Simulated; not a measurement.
**Geometry relaxation, with input and output: NbP (part 2 of 2)**

The same run, continued: NbP (slab, 8 atoms in the cell); DFT PBEsol, scalar-relativistic, plane waves, PAW, no spin polarisation; cutoff 420 eV, 9×9×1 k-mesh, Gaussian smearing of 0.1 eV. The structure derives from a Materials Project entry. The input holds or restrains some coordinates. It belongs to a series of runs on one base structure; here: clean slab, lower half held.

Geometry of the input (Å; fractional positions):
```
3.3203  0.0000  0.0000
0.0000  3.3203  0.0000
0.0000  0.0000  26.3965
Nb 0.5000  0.5000  0.3220
P  0.0000  0.0000  0.3572
Nb 0.0000  0.5000  0.4289
P  0.5000  0.0000  0.4641
Nb 0.0000  0.0000  0.5359
P  0.5000  0.5000  0.5711
Nb 0.5000  0.0000  0.6428
P  0.0000  0.5000  0.6780
```

```
WARN: The input density's exchange-correlation potential varies sharply where the density is thin. Do not read a vacuum level from v_tot or v_xc, or from such a field of the output density. On a cell that repeats whose density bears no net charge and no dipole along the vacuum's axis use v_es (v_loc + v_h of the components); under efield.dipole_correction with no amplitude use v_es + v_field, which holds any external_charges[].barrier, or the levels of the report's work_function block, which leave it out; under a non-zero efield.amplitude the vacuum is tilted and has no level; on a cell that repeats and bears such a dipole with no correction it is tilted too, and efield.dipole_correction with no amplitude gives each side of its ramp a level where efield: is served; in a cell that repeats whose density bears a net charge (total_charge, or a fill off its count) it is curved and has none; of a slab under crystal.periodic whose density bears no net charge use v_es, which has a level on each side, short of where the two are joined; of another it falls or rises all the way out and has none; of a slab beside external_charges read slab_vacuum_level instead, which it has where they leave it neutral. The grid or the basis barely resolves most such structure, and the values can differ between equally converged runs; as a rule a tighter scf.convergence.dr2_threshold does not remove it. Where the density itself ripples (under the LDA too) a higher basis.ecutwfc lessens it. The files hold the spikes' plane waves up to the density's cutoff. Files: v_tot and the like, and their columns of v_z.tsv (output.write_potential); v_xc and the like, and their columns of v_comp_z.tsv (output.write_potential_components); where files of the output density stand in their place, no point of their own thin density is over the threshold below, and this is of outcome.potential() and, of a run that writes arrays (npy), the arrays of these names. Measured: with its Gaussian average of σ = 0.25 Å subtracted twice, the exchange-correlation potential is over 0.1 eV at 18 of the grid points where the equally averaged density (valence and model cores) is under 1e-3 e/Å³, and 0.174 eV at the most among them, at an averaged density of 3.4e-7 e/Å³. See output.write_potential in the manual, Limitations
SCF converged after 3 iterations
Free energy (F): -20947.301565 eV
Harris-Foulkes:  -20947.301565 eV  (|F-HF|=8.48e-10)
Internal energy: -20947.275538 eV  (E = F + TS)
E sigma→0 (E₀):  -20947.288552 eV
Entropy (-TS):   -0.026027 eV (-3.253 meV/atom)
Fermi energy:    3.834404 eV
Dipole field:    D = -0.045435 V/Å  (p = -0.073066 e·Å, saw-weighted, corrected)
Work function:   Φ+ = 5.4595 eV   Φ− = 4.2602 eV
Levels:          The Fermi level and band energies are counted from a zero that moves with the ramp; work functions are not
--- Per-component energies (eV) ---
  E_band       = -1073.571623
  E_kinetic    = 1866.017885
  E_local      = -65923.886618  (includes V_loc(G=0)·N_el)
  E_nonlocal   = 620.239351
  E_hartree    = 31963.248891
  E_xc         = -945.440928
  E_vxc        = -1097.362166  (∫ρ·V_xc dr)
  E_paw        = -14287.155629  (= ΣΔE_a)
  E_vpaw       = -464.405507  (= ΣTr[D̂ρ^β])
  E_aug_tail   = 0.000041  (compensation charges beyond the density's cutoff)
  E_efield     = 0.001660  (sawtooth field / dipole correction)
  E_vefield    = -0.671844  (∫n·V_field dr)
  E_ewald      = 25758.760589
  E_core_change = 0.939220  (= ΣΔE_core)
  E_smearing   = -0.026027  (= −TS)
  E_closure    = 0.000000  (closes the sum)
  Σ components = -20947.301565   (vs F -20947.301565, Δ=0.00e0)
--- Forces (eV/Å), atoms counted from 1 ---
  atom   1  Nb     0.00000000     0.00000000     0.92095902
  atom   2  P      0.00000000     0.00000000    -0.63431093
  atom   3  Nb     0.00000000     0.00000000    -0.41546723
  atom   4  P      0.00000000     0.00000000     0.12894865
  atom   5  Nb     0.00000000     0.00000000     0.01005650
  atom   6  P      0.00000000     0.00000000    -0.01723147
  atom   7  Nb     0.00000000     0.00000000     0.01849899
  atom   8  P      0.00000000     0.00000000    -0.01143471
  max |Σ_I F_I| component: 1.88e-5 eV/Å
--- Band table (eV; the first three rows and the last of 25) ---
  k-point 0: bands = ["-51.0992", "-50.8559", "-50.8083", "-50.7348", "-27.2809", "-27.1326", "-27.1283", "-27.0892", "-26.9839", "-26.9295", "-26.9083", "-26.8878", "-26.8147", "-26.8033", "-26.7789", "-26.7115", "-8.7121", "-8.0571", "-7.2151", "-6.4577", "-1.8517", "-0.6159", "0.4381", "0.8224", "1.2670", "1.3117", "1.3151", "1.4367", "1.6147", "1.6810", "2.0723", "2.2278", "2.8797", "2.8831", "3.5911", "3.6458", "3.8110", "4.7957", "5.0173", "5.2378", "5.5156", "6.1783", "6.5347", "6.9987"]
  k-point 1: bands = ["-51.0970", "-50.8535", "-50.8056", "-50.7328", "-27.2765", "-27.1610", "-27.1278", "-27.0859", "-26.9858", "-26.9591", "-26.9443", "-26.8840", "-26.8112", "-26.8004", "-26.7823", "-26.7384", "-8.5437", "-7.9070", "-7.1013", "-6.3657", "-1.8039", "-0.6702", "0.4606", "0.6382", "0.7661", "1.0762", "1.3126", "1.3781", "1.8115", "1.8925", "2.1169", "2.2640", "2.6859", "2.9183", "3.0756", "3.7148", "3.8062", "4.6256", "4.7172", "5.1800", "5.5849", "5.8072", "6.4620", "6.8333"]
  k-point 2: bands = ["-51.0914", "-50.8476", "-50.7990", "-50.7278", "-27.2685", "-27.2399", "-27.1230", "-27.0776", "-27.0564", "-27.0347", "-26.9581", "-26.8745", "-26.8278", "-26.8021", "-26.7931", "-26.7698", "-8.0736", "-7.5050", "-6.8023", "-6.1268", "-1.7323", "-0.9561", "-0.3402", "0.2931", "0.5075", "0.7764", "1.1379", "1.1882", "1.8259", "2.0707", "2.1010", "2.2570", "2.5584", "2.7170", "3.1927", "3.9184", "4.0487", "4.1983", "4.2928", "5.0715", "5.3502", "5.7460", "5.8669", "6.5687"]
  k-point 24: bands = ["-51.0626", "-50.8180", "-50.7689", "-50.6999", "-27.3475", "-27.3229", "-27.2049", "-27.1968", "-27.1598", "-27.1510", "-27.0477", "-27.0141", "-26.9781", "-26.9763", "-26.8421", "-26.7949", "-6.4629", "-6.3787", "-6.2588", "-5.5938", "-1.3875", "-1.3038", "-1.1096", "-0.8993", "-0.6206", "-0.3001", "0.2429", "0.3087", "0.3422", "1.0012", "1.1394", "2.9013", "3.0329", "3.3575", "3.6013", "4.6584", "4.8170", "5.6496", "6.1502", "6.6456", "6.9336", "6.9677", "6.9936", "7.2058"]
--- Relaxed structure (4 steps of the walk, 4 accepted, 0 SCFs on fresh bases) ---
  F+E_penalty+E_count = -20947.30156544 eV   max|allowed force component| = 1.850e-2 eV/Å
  atoms:
    - { symbol: Nb, position: [0.5000000000000001, 0.5000000000000001, 0.32201279260000004] }
    - { symbol: P, position: [0.0, 0.0, 0.3571946193000001] }
    - { symbol: Nb, position: [0.0, 0.5000000000000001, 0.4289436553000001] }
    - { symbol: P, position: [0.5000000000000001, 0.0, 0.4641254820000001] }
    - { symbol: Nb, position: [0.0, 0.0, 0.5352490494629047] }
    - { symbol: P, position: [0.5000000000000001, 0.5000000000000001, 0.5713649088264392] }
    - { symbol: Nb, position: [0.5000000000000001, 0.0, 0.6435057844626894] }
    - { symbol: P, position: [0.0, 0.5000000000000001, 0.6774752476772221] }
```

### Trajectory as extended XYZ (Å, eV, eV/Å), 4 frames, from step=1 to step=4
```
8
Lattice="3.3203 0.0000 0.0000 0.0000 3.3203 0.0000 0.0000 0.0000 26.3965" Properties=species:S:1:pos:R:3:forces:R:3 step=1 energy=-20947.29373
Nb    1.6601    1.6601    8.5000    0.0000   0.0000   0.9231
P     0.0000    0.0000    9.4287    0.0000   0.0000  -0.6292
Nb    0.0000    1.6601   11.3226    0.0000   0.0000  -0.3852
P     1.6601    0.0000   12.2513    0.0000   0.0000   0.2225
Nb    0.0000    0.0000   14.1452    0.0000   0.0000  -0.3717
P     1.6601    1.6601   15.0739    0.0000   0.0000   0.1081
Nb    1.6601    0.0000   16.9678    0.0000   0.0000   0.3196
P     0.0000    1.6601   17.8965    0.0000   0.0000  -0.1864
8
Lattice="3.3203 0.0000 0.0000 0.0000 3.3203 0.0000 0.0000 0.0000 26.3965" Properties=species:S:1:pos:R:3:forces:R:3 step=2 energy=-20947.29764
Nb    1.6601    1.6601    8.5000    0.0000   0.0000   0.9177
P     0.0000    0.0000    9.4287    0.0000   0.0000  -0.6359
Nb    0.0000    1.6601   11.3226    0.0000   0.0000  -0.4219
P     1.6601    0.0000   12.2513    0.0000   0.0000   0.1279
Nb    0.0000    0.0000   14.1244    0.0000   0.0000   0.2718
P     1.6601    1.6601   15.1020    0.0000   0.0000  -0.1326
Nb    1.6601    0.0000   17.0149    0.0000   0.0000  -0.1587
P     0.0000    1.6601   17.9033    0.0000   0.0000   0.0321
8
Lattice="3.3203 0.0000 0.0000 0.0000 3.3203 0.0000 0.0000 0.0000 26.3965" Properties=species:S:1:pos:R:3:forces:R:3 step=3 energy=-20947.30157
Nb    1.6601    1.6601    8.5000    0.0000   0.0000   0.9210
P     0.0000    0.0000    9.4287    0.0000   0.0000  -0.6343
Nb    0.0000    1.6601   11.3226    0.0000   0.0000  -0.4155
P     1.6601    0.0000   12.2513    0.0000   0.0000   0.1289
Nb    0.0000    0.0000   14.1287    0.0000   0.0000   0.0104
P     1.6601    1.6601   15.0820    0.0000   0.0000  -0.0171
Nb    1.6601    0.0000   16.9863    0.0000   0.0000   0.0182
P     0.0000    1.6601   17.8830    0.0000   0.0000  -0.0116
8
Lattice="3.3203 0.0000 0.0000 0.0000 3.3203 0.0000 0.0000 0.0000 26.3965" Properties=species:S:1:pos:R:3:forces:R:3 step=4 energy=-20947.30157
Nb    1.6601    1.6601    8.5000    0.0000   0.0000   0.9210
P     0.0000    0.0000    9.4287    0.0000   0.0000  -0.6343
Nb    0.0000    1.6601   11.3226    0.0000   0.0000  -0.4155
P     1.6601    0.0000   12.2513    0.0000   0.0000   0.1289
Nb    0.0000    0.0000   14.1287    0.0000   0.0000   0.0101
P     1.6601    1.6601   15.0820    0.0000   0.0000  -0.0172
Nb    1.6601    0.0000   16.9863    0.0000   0.0000   0.0185
P     0.0000    1.6601   17.8830    0.0000   0.0000  -0.0114
```

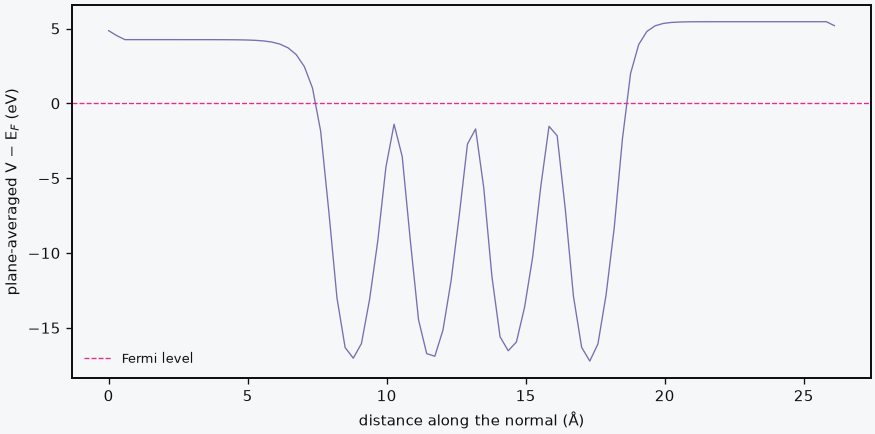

Fig. 1: Plane average of the electrostatic potential energy of an electron across the cell, from the Fermi level. The vacuum level lies 5.46 eV above the Fermi level on the upper side and 4.26 eV on the lower.

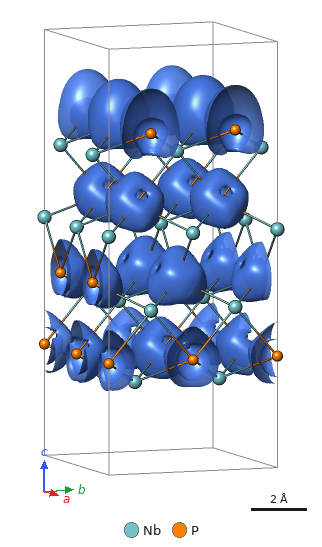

Fig. 2: Isosurface of the ELF at 0.7 (blue), seen slightly off an axis. Core shells and regions of very low density are left out. Sticks mark near contacts. Values along some short contacts: Nb–P (2.51 Å): the ELF is about 0.35 at the midpoint; no shared pair; the contact is polar. In a PAW calculation such maps are meaningful between the atoms, not at the nuclei.

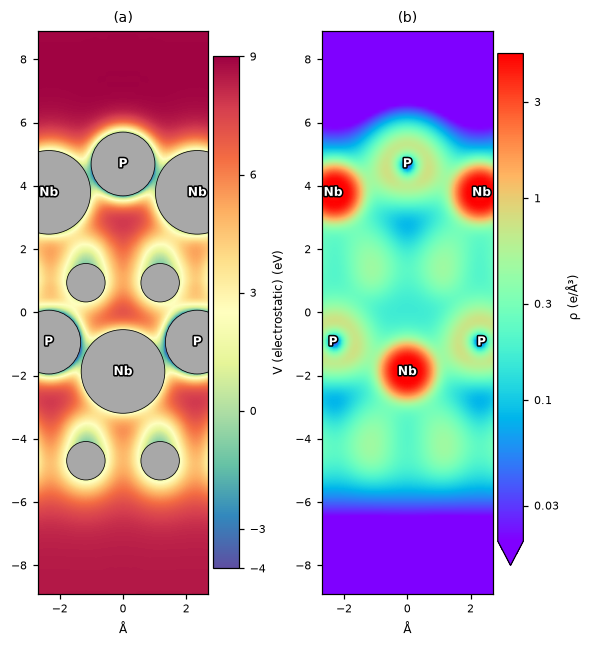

Fig. 3: (a) electrostatic potential (local pseudopotential plus Hartree) felt by an electron; (b) valence charge density (pseudo) on the (110) plane of the calculation cell, a cut from vacuum to vacuum. Grey discs, where drawn, cover atomic cores. Nb–P (2.52 Å): the density is about 0.45 e/Å³ at the midpoint. The density dies away to nearly zero in the vacuum.

### Summary

| quantity | value |
| --- | --- |
| outcome | converged under the restraints of the input |
| electrons treated | 72 |
| free energy | −20947.3016 eV |
| work function, top face | 5.46 eV |
| work function, bottom face | 4.26 eV |
| Fermi energy | 3.834 eV |
| gap on the k-point mesh | none (metallic) |
| final volume | 291.00 Å³ |
| work function (upper face) | 5.46 eV |
| largest force (length of the vector) at the end, held atoms and coordinates included | 0.921 eV/Å |
| hardware | 2 threads of Intel Xeon @ 2.70GHz, 189 GiB of memory available, shared host |
| wall time | 73 s (CPU time 2.4 min) |
| peak memory | 0.67 GiB |

Warnings of the run: the exchange-correlation potential is rough where the density is thin.
